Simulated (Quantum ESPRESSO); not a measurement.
## MoS2: single-point calculation

The run: single-point calculation of MoS2 (6 atoms in the cell). Method and program: Kohn-Sham DFT of a periodic cell, r2SCAN, SG15 PBE 1.2 (Quantum ESPRESSO 7.5).

The structure derives from an entry of the Crystallography Open Database. The run did not end well. The volume is scaled by 1.04.

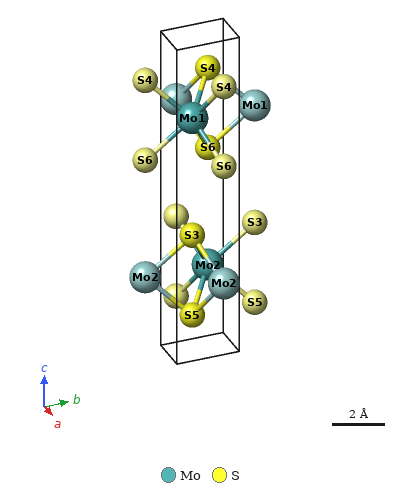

The input geometry (ball-and-stick view of the cell of the calculation, seen slightly off an axis; neighbours outside the cell are drawn fainter; atoms are numbered from 1 in the order of the input). An atom can appear more than once, as a periodic image.

The input:
```
&CONTROL
  calculation = 'scf'
  prefix = 'pwscf'
  outdir = './tmp'
  pseudo_dir = './pseudo'
  tprnfor = .true.
  tstress = .true.
  disk_io = 'nowf'
/
&SYSTEM
  ibrav = 0
  nat = 6
  ntyp = 2
  ecutwfc = 70
  nbnd = 36
  input_dft = 'r2scan'
  occupations = 'smearing'
  smearing = 'fd'
  degauss = 0.00367493
  nosym = .true.
  nr1 = 36
  nr2 = 36
  nr3 = 144
/
&ELECTRONS
  conv_thr = 1d-08
  electron_maxstep = 120
  mixing_beta = 0.5
/
ATOMIC_SPECIES
Mo    95.9500 Mo_ONCV_PBE-1.2.upf
S     32.0600 S_ONCV_PBE-1.2.upf
CELL_PARAMETERS angstrom
   3.2107021507    0.0000000000    0.0000000000
  -1.6053510754    2.7805496265    0.0000000000
   0.0000000000    0.0000000000   12.4861764927
ATOMIC_POSITIONS crystal
Mo     0.6666666667    0.3333333333    0.7500000000
Mo     0.3333333333    0.6666666667    0.2500000000
S      0.6666666667    0.3333333333    0.3770000000
S      0.3333333333    0.6666666667    0.8770000000
S      0.6666666667    0.3333333333    0.1230000000
S      0.3333333333    0.6666666667    0.6230000000
K_POINTS automatic
8 8 3 0 0 0
```

Launch command:
```bash
OMP_NUM_THREADS=1 mpirun -n 2 pw.x -nk 2 -in pw.in > pw.out
```

Log:
```
This program is part of the open-source Quantum ESPRESSO suite
     for quantum simulation of materials; please cite
         "P. Giannozzi et al., J. Phys.:Condens. Matter 21 395502 (2009);
         "P. Giannozzi et al., J. Phys.:Condens. Matter 29 465901 (2017);
         "P. Giannozzi et al., J. Chem. Phys. 152 154105 (2020);
          URL
     in publications or presentations arising from this work. More details at

     IMPORTANT: XC functional enforced from input :
     Exchange-correlation= R2SCAN
                           (   0   0   0   0   0 497 498)
     Any further DFT definition will be discarded
     Please, verify this is what you really want

     K-points division:     npool     =       2
     Subspace diagonalization in iterative solution of the eigenvalue problem:
     a serial algorithm will be used

     G-vector sticks info
     --------------------
     sticks:   dense  smooth     PW     G-vecs:    dense   smooth      PW
     Sum         703     703    223                59363    59363   10553

     Using Slab Decomposition

     bravais-lattice index     =            0
     lattice parameter (alat)  =       6.0673  a.u.
     unit-cell volume          =     752.2405 (a.u.)^3
     number of atoms/cell      =            6
     number of atomic types    =            2
     number of electrons       =        52.00
     number of Kohn-Sham states=           36
     kinetic-energy cutoff     =      70.0000  Ry
     charge density cutoff     =     280.0000  Ry
     scf convergence threshold =      1.0E-08
     mixing beta               =       0.5000
     number of iterations used =            8  plain     mixing
     Exchange-correlation= R2SCAN
                           (   0   0   0   0   0 497 498)

     celldm(1)=   6.067348  celldm(2)=   0.000000  celldm(3)=   0.000000
     celldm(4)=   0.000000  celldm(5)=   0.000000  celldm(6)=   0.000000

     crystal axes: (cart. coord. in units of alat)
               a(1) = (   1.000000   0.000000   0.000000 )
               a(2) = (  -0.500000   0.866025   0.000000 )
               a(3) = (   0.000000   0.000000   3.888924 )

     reciprocal axes: (cart. coord. in units 2 pi/alat)
               b(1) = (  1.000000  0.577350 -0.000000 )
               b(2) = (  0.000000  1.154701  0.000000 )
               b(3) = (  0.000000 -0.000000  0.257141 )

     PseudoPot. # 1 for Mo read from file:
     Mo_ONCV_PBE-1.2.upf
     Pseudo is Norm-conserving, Zval = 14.0
     Generated using ONCVPSP code by D. R. Hamann
     Using radial grid of  602 points,  6 beta functions with:
                l(1) =   0
                l(2) =   0
                l(3) =   1
                l(4) =   1
                l(5) =   2
                l(6) =   2

     PseudoPot. # 2 for S  read from file:
     S_ONCV_PBE-1.2.upf
     Pseudo is Norm-conserving, Zval =  6.0
     Generated using ONCVPSP code by D. R. Hamann
     Using radial grid of  602 points,  4 beta functions with:
                l(1) =   0
                l(2) =   0
                l(3) =   1
                l(4) =   1

     atomic species   valence    mass     pseudopotential
     Mo               14.00    95.95000     Mo( 1.00)
     S                 6.00    32.06000     S ( 1.00)

     No symmetry found

   Cartesian axes

     site n.     atom                  positions (alat units)
         1        Mo     tau(   1) = (   0.5000000   0.2886751   2.9166930  )
         2        Mo     tau(   2) = (  -0.0000000   0.5773503   0.9722310  )
         3        S      tau(   3) = (   0.5000000   0.2886751   1.4661243  )
         4        S      tau(   4) = (  -0.0000000   0.5773503   3.4105863  )
         5        S      tau(   5) = (   0.5000000   0.2886751   0.4783376  )
         6        S      tau(   6) = (  -0.0000000   0.5773503   2.4227996  )

     number of k points=    98  Fermi-Dirac smearing, width (Ry)=  0.0037
                       cart. coord. in units 2pi/alat
        k(    1) = (   0.0000000   0.0000000   0.0000000), wk =   0.0104167
        k(    2) = (   0.0000000   0.0000000   0.0857135), wk =   0.0208333
        k(    3) = (   0.0000000   0.1443376   0.0000000), wk =   0.0208333
        k(    4) = (   0.0000000   0.1443376   0.0857135), wk =   0.0208333
        k(    5) = (   0.0000000   0.1443376  -0.0857135), wk =   0.0208333
        k(    6) = (   0.0000000   0.2886751   0.0000000), wk =   0.0208333
        k(    7) = (   0.0000000   0.2886751   0.0857135), wk =   0.0208333
        k(    8) = (   0.0000000   0.2886751  -0.0857135), wk =   0.0208333
        k(    9) = (   0.0000000   0.4330127   0.0000000), wk =   0.0208333
        k(   10) = (   0.0000000   0.4330127   0.0857135), wk =   0.0208333
        k(   11) = (   0.0000000   0.4330127  -0.0857135), wk =   0.0208333
        k(   12) = (   0.0000000  -0.5773503   0.0000000), wk =   0.0104167
        k(   13) = (   0.0000000  -0.5773503   0.0857135), wk =   0.0208333
        k(   14) = (   0.1250000   0.0721688   0.0000000), wk =   0.0208333
        k(   15) = (   0.1250000   0.0721688   0.0857135), wk =   0.0208333
        k(   16) = (   0.1250000   0.0721688  -0.0857135), wk =   0.0208333
        k(   17) = (   0.1250000   0.2165064   0.0000000), wk =   0.0208333
        k(   18) = (   0.1250000   0.2165064   0.0857135), wk =   0.0208333
        k(   19) = (   0.1250000   0.2165064  -0.0857135), wk =   0.0208333
        k(   20) = (   0.1250000   0.3608439   0.0000000), wk =   0.0208333
        k(   21) = (   0.1250000   0.3608439   0.0857135), wk =   0.0208333
        k(   22) = (   0.1250000   0.3608439  -0.0857135), wk =   0.0208333
        k(   23) = (   0.1250000   0.5051815   0.0000000), wk =   0.0208333
        k(   24) = (   0.1250000   0.5051815   0.0857135), wk =   0.0208333
        k(   25) = (   0.1250000   0.5051815  -0.0857135), wk =   0.0208333
        k(   26) = (   0.1250000  -0.5051815   0.0000000), wk =   0.0208333
        k(   27) = (   0.1250000  -0.5051815   0.0857135), wk =   0.0208333
        k(   28) = (   0.1250000  -0.5051815  -0.0857135), wk =   0.0208333
        k(   29) = (   0.1250000  -0.3608439   0.0000000), wk =   0.0208333
        k(   30) = (   0.1250000  -0.3608439   0.0857135), wk =   0.0208333
        k(   31) = (   0.1250000  -0.3608439  -0.0857135), wk =   0.0208333
        k(   32) = (   0.1250000  -0.2165064   0.0000000), wk =   0.0208333
        k(   33) = (   0.1250000  -0.2165064   0.0857135), wk =   0.0208333
        k(   34) = (   0.1250000  -0.2165064  -0.0857135), wk =   0.0208333
        k(   35) = (   0.1250000  -0.0721688   0.0000000), wk =   0.0208333
        k(   36) = (   0.1250000  -0.0721688   0.0857135), wk =   0.0208333
        k(   37) = (   0.1250000  -0.0721688  -0.0857135), wk =   0.0208333
        k(   38) = (   0.2500000   0.1443376   0.0000000), wk =   0.0208333
        k(   39) = (   0.2500000   0.1443376   0.0857135), wk =   0.0208333
        k(   40) = (   0.2500000   0.1443376  -0.0857135), wk =   0.0208333
        k(   41) = (   0.2500000   0.2886751   0.0000000), wk =   0.0208333
        k(   42) = (   0.2500000   0.2886751   0.0857135), wk =   0.0208333
        k(   43) = (   0.2500000   0.2886751  -0.0857135), wk =   0.0208333
        k(   44) = (   0.2500000   0.4330127   0.0000000), wk =   0.0208333
        k(   45) = (   0.2500000   0.4330127   0.0857135), wk =   0.0208333
        k(   46) = (   0.2500000   0.4330127  -0.0857135), wk =   0.0208333
        k(   47) = (   0.2500000   0.5773503   0.0000000), wk =   0.0208333
        k(   48) = (   0.2500000   0.5773503   0.0857135), wk =   0.0208333
        k(   49) = (   0.2500000   0.5773503  -0.0857135), wk =   0.0208333
        k(   50) = (   0.2500000  -0.4330127   0.0000000), wk =   0.0208333
        k(   51) = (   0.2500000  -0.4330127   0.0857135), wk =   0.0208333
        k(   52) = (   0.2500000  -0.4330127  -0.0857135), wk =   0.0208333
        k(   53) = (   0.2500000  -0.2886751   0.0000000), wk =   0.0208333
        k(   54) = (   0.2500000  -0.2886751   0.0857135), wk =   0.0208333
        k(   55) = (   0.2500000  -0.2886751  -0.0857135), wk =   0.0208333
        k(   56) = (   0.2500000  -0.1443376   0.0000000), wk =   0.0208333
        k(   57) = (   0.2500000  -0.1443376   0.0857135), wk =   0.0208333
        k(   58) = (   0.2500000  -0.1443376  -0.0857135), wk =   0.0208333
        k(   59) = (   0.2500000   0.0000000   0.0000000), wk =   0.0208333
        k(   60) = (   0.2500000   0.0000000   0.0857135), wk =   0.0208333
        k(   61) = (   0.2500000   0.0000000  -0.0857135), wk =   0.0208333
        k(   62) = (   0.3750000   0.2165064   0.0000000), wk =   0.0208333
        k(   63) = (   0.3750000   0.2165064   0.0857135), wk =   0.0208333
        k(   64) = (   0.3750000   0.2165064  -0.0857135), wk =   0.0208333
        k(   65) = (   0.3750000   0.3608439   0.0000000), wk =   0.0208333
        k(   66) = (   0.3750000   0.3608439   0.0857135), wk =   0.0208333
        k(   67) = (   0.3750000   0.3608439  -0.0857135), wk =   0.0208333
        k(   68) = (   0.3750000   0.5051815   0.0000000), wk =   0.0208333
        k(   69) = (   0.3750000   0.5051815   0.0857135), wk =   0.0208333
        k(   70) = (   0.3750000   0.5051815  -0.0857135), wk =   0.0208333
        k(   71) = (   0.3750000   0.6495191   0.0000000), wk =   0.0208333
        k(   72) = (   0.3750000   0.6495191   0.0857135), wk =   0.0208333
        k(   73) = (   0.3750000   0.6495191  -0.0857135), wk =   0.0208333
        k(   74) = (   0.3750000  -0.3608439   0.0000000), wk =   0.0208333
        k(   75) = (   0.3750000  -0.3608439   0.0857135), wk =   0.0208333
        k(   76) = (   0.3750000  -0.3608439  -0.0857135), wk =   0.0208333
        k(   77) = (   0.3750000  -0.2165064   0.0000000), wk =   0.0208333
        k(   78) = (   0.3750000  -0.2165064   0.0857135), wk =   0.0208333
        k(   79) = (   0.3750000  -0.2165064  -0.0857135), wk =   0.0208333
        k(   80) = (   0.3750000  -0.0721688   0.0000000), wk =   0.0208333
        k(   81) = (   0.3750000  -0.0721688   0.0857135), wk =   0.0208333
        k(   82) = (   0.3750000  -0.0721688  -0.0857135), wk =   0.0208333
        k(   83) = (   0.3750000   0.0721688   0.0000000), wk =   0.0208333
        k(   84) = (   0.3750000   0.0721688   0.0857135), wk =   0.0208333
        k(   85) = (   0.3750000   0.0721688  -0.0857135), wk =   0.0208333
        k(   86) = (  -0.5000000  -0.2886751   0.0000000), wk =   0.0104167
        k(   87) = (  -0.5000000  -0.2886751   0.0857135), wk =   0.0208333
        k(   88) = (  -0.5000000  -0.1443376   0.0000000), wk =   0.0208333
        k(   89) = (  -0.5000000  -0.1443376   0.0857135), wk =   0.0208333
        k(   90) = (  -0.5000000  -0.1443376  -0.0857135), wk =   0.0208333
        k(   91) = (  -0.5000000  -0.0000000   0.0000000), wk =   0.0208333
        k(   92) = (  -0.5000000  -0.0000000   0.0857135), wk =   0.0208333
        k(   93) = (  -0.5000000  -0.0000000  -0.0857135), wk =   0.0208333
        k(   94) = (  -0.5000000   0.1443376   0.0000000), wk =   0.0208333
        k(   95) = (  -0.5000000   0.1443376   0.0857135), wk =   0.0208333
        k(   96) = (  -0.5000000   0.1443376  -0.0857135), wk =   0.0208333
        k(   97) = (  -0.5000000  -0.8660254   0.0000000), wk =   0.0104167
        k(   98) = (  -0.5000000  -0.8660254   0.0857135), wk =   0.0208333

     Dense  grid:    59363 G-vectors     FFT dimensions: (  36,  36, 144)

     WARNING: libxc functional with ID  497 depends
      on external parameters: check the user_guide of
      QE if you need to modify them or to check their
      default values.

     WARNING: libxc functional with ID  498 depends
      on external parameters: check the user_guide of
      QE if you need to modify them or to check their
      default values.

     Initial potential from superposition of free atoms

     starting charge      51.7773, renormalised to      52.0000
     Starting wfcs are random

     Self-consistent Calculation

     iteration #  1     ecut=    70.00 Ry     beta= 0.50
     Davidson diagonalization with overlap
     ethr =  1.00E-02,  avg # of iterations = 10.1

     total energy              =    -356.37835325 Ry
     estimated scf accuracy    <      12.55702038 Ry

     iteration #  2     ecut=    70.00 Ry     beta= 0.50
     Davidson diagonalization with overlap
     ethr =  1.00E-02,  avg # of iterations =  1.0

     total energy              =    -356.39622335 Ry
     estimated scf accuracy    <       2.83863560 Ry

     iteration #  3     ecut=    70.00 Ry     beta= 0.50
     Davidson diagonalization with overlap
     ethr =  5.46E-03,  avg # of iterations =  2.0

     total energy              =    -356.21036548 Ry
     estimated scf accuracy    <       3.67409124 Ry

     iteration #  4     ecut=    70.00 Ry     beta= 0.50
     Davidson diagonalization with overlap
     ethr =  5.46E-03,  avg # of iterations =  1.3

     total energy              =    -356.56586938 Ry
     estimated scf accuracy    <       0.03451454 Ry

     iteration #  5     ecut=    70.00 Ry     beta= 0.50
     Davidson diagonalization with overlap
     ethr =  6.64E-05,  avg # of iterations =  5.2

     total energy              =    -356.57577609 Ry
     estimated scf accuracy    <       0.00224687 Ry

     iteration #  6     ecut=    70.00 Ry     beta= 0.50
     Davidson diagonalization with overlap
     ethr =  4.32E-06,  avg # of iterations =  5.3

     total energy              =    -356.57598943 Ry
     estimated scf accuracy    <       0.00290256 Ry

     iteration #  7     ecut=    70.00 Ry     beta= 0.50
     Davidson diagonalization with overlap
     ethr =  4.32E-06,  avg # of iterations =  1.9

     total energy              =    -356.57615731 Ry
     estimated scf accuracy    <       0.00083829 Ry

     iteration #  8     ecut=    70.00 Ry     beta= 0.50
     Davidson diagonalization with overlap
     ethr =  1.61E-06,  avg # of iterations =  1.0

     total energy              =    -356.57619425 Ry
     estimated scf accuracy    <       0.00005542 Ry

     iteration #  9     ecut=    70.00 Ry     beta= 0.50
     Davidson diagonalization with overlap
```

What the run reported:

| quantity | value |
| --- | --- |
| outcome | stopped at the time limit |
| space group (tolerance 0.01 Å) | P6₃/mmc (194) |
| hardware | 2 threads of Arm Neoverse V2, 24 GiB of memory available, shared host |
| wall time | 9.5 min |
| peak memory | 0.1 GiB |

Diagnosis:

The run was cut off by its time limit, so the output is incomplete. Further notes kept with the run: potentials made for another functional. Points of doubt noted for this run: potentials made for another functional.
